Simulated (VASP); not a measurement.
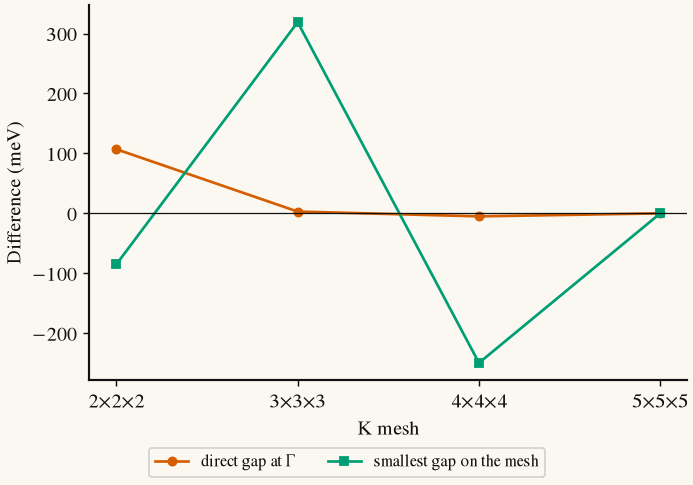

Gaps of Ba2NH, space group R-3m (No. 166), 4 atoms in the primitive cell (a = 4.026 Å, c = 20.493 Å (hexagonal axes)) as the k mesh is raised, all else fixed. The plot shows differences from the last run. Method: r2SCAN, VASP PAW PBE potentials, release 64 (Ba_sv, N, H), no spin polarisation, no spin-orbit coupling, 520 eV cutoff, Gaussian smearing of 0.02 eV (VASP 6.6.1).

**How well are these gaps converged with the k mesh?**

The direct gap at Γ starts +107 meV from the last run and stays within 10 meV of it from 3×3×3 on. The smallest gap on the mesh also hangs on how near the points fall to the band edges: over the last three meshes it lies between 1.277 and 1.845 eV, so it isn't settled to 10 meV.

| k mesh | direct gap at Γ (eV) | smallest gap on the mesh (eV) |
| --- | --- | --- |
| 2×2×2 | 4.368 | 1.441 |
| 3×3×3 | 4.264 | 1.845 |
| 4×4×4 | 4.256 | 1.277 |
| 5×5×5 | 4.261 | 1.526 |

The PAW data sets were made with another functional. LDA, GGA and most meta-GGA functionals understate gaps.

Time and hardware: 4 timed runs behind this (r2SCAN single point; inputs of 4 atoms) took 4.2 to 15 min of wall time each, on one MPI rank of Intel Xeon Platinum 8259CL (Skylake/Cascade Lake). Launch command: `mpirun -np 1 vasp_std > vasp.out`. The hosts were shared, so the times are rough.
